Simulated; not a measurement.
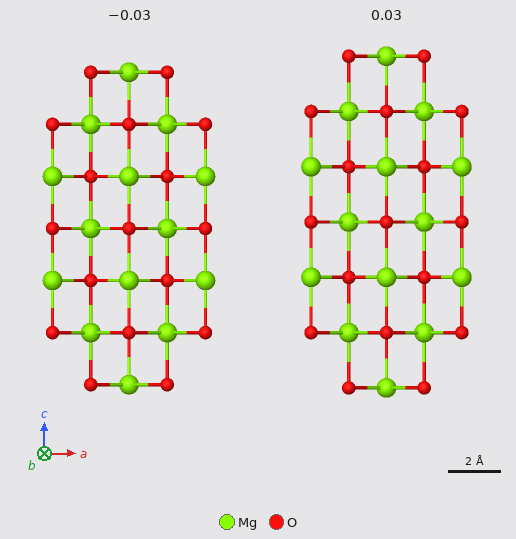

Crystalline MgO (set up in Fm-3m), under uniaxial strain along c (a, b relaxed, atoms fixed by symmetry), with energies (extrapolated to zero smearing) counted from the relaxed crystal, which is the row at zero; the cubic crystal is set up in a tetragonal cell with a = a(cubic)/√2 and c = a(cubic). The picture shows the first and the last member. Style: ball-and-stick. Shown: the cell of the calculation, repeated 1 × 1 × 2 with one cell outlined, along the b axis.

Computed with an electronic-structure code: DFT r2SCAN, scalar-relativistic, plane waves, PAW. Settings: plane-wave cutoff 500 eV; k-point mesh 8 × 8 × 6; occupations gaussian; smearing width 0.02 eV; no spin polarisation; force threshold 0.008 eV/Å.

```json
{"strain": "−0.03", "energy (meV/atom)": "7.95", "a (Å)": "2.995", "c (Å)": "4.078", "band gap (eV)": "5.80"}
{"strain": "−0.02", "energy (meV/atom)": "3.38", "a (Å)": "2.988", "c (Å)": "4.120", "band gap (eV)": "5.77"}
{"strain": "−0.01", "energy (meV/atom)": "0.81", "a (Å)": "2.980", "c (Å)": "4.162", "band gap (eV)": "5.73"}
{"strain": "0.0", "energy (meV/atom)": "0.00", "a (Å)": "2.973", "c (Å)": "4.204", "band gap (eV)": "5.68"}
{"strain": "0.01", "energy (meV/atom)": "0.74", "a (Å)": "2.966", "c (Å)": "4.246", "band gap (eV)": "5.61"}
{"strain": "0.02", "energy (meV/atom)": "?", "a (Å)": "?", "c (Å)": "?", "band gap (eV)": "?"}
{"strain": "0.03", "energy (meV/atom)": "6.12", "a (Å)": "2.953", "c (Å)": "4.331", "band gap (eV)": "5.46"}
```

> Fill in the missing row.

A parabola through three neighbouring rows (0.0, 0.01, 0.03) gives, with Lagrange weights, (−0.3333)(0.00) + (1.0000)(0.74) + (0.3333)(6.12) = 2.78 meV/atom. The calculation gives 2.84 meV/atom (a = 2.960 Å, c = 4.288 Å). The estimate is 0.06 meV/atom too low. For the gap a parabola through the rows 0.0, 0.01, 0.03 gives 5.54 eV, and the calculation 5.54 eV (semilocal gaps, lower than measured ones as a rule). From the first member to the last: Mg–O 2.039 → 2.165 Å, Mg–O 2.118 → 2.088 Å.

The whole series:

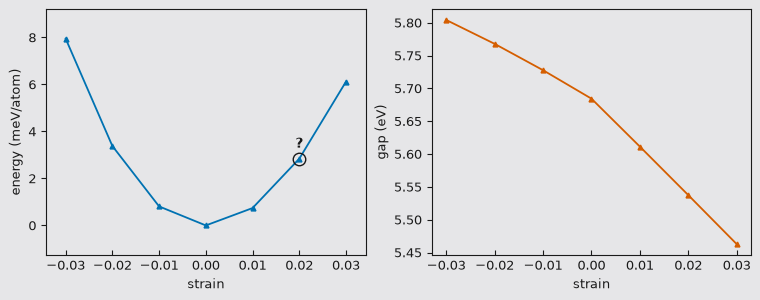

Wall-clock times with 4 atoms in the input, where recorded: r2SCAN single point, 6 s on one thread of Intel Xeon Platinum 8259CL (Skylake/Cascade Lake); r2SCAN cell relaxation (6 runs), 6.2 to 12 s each on one thread of Intel Xeon Platinum 8488C (Sapphire Rapids). Launch command: `dft run input.yaml --threads 1 --pin off --max-ram 2560MiB --backend cpu --events-out ev --progress --plain --runs-dir out`. The times give a sense of scale, and aren't a controlled comparison. The hosts were shared, and the program was a development build.
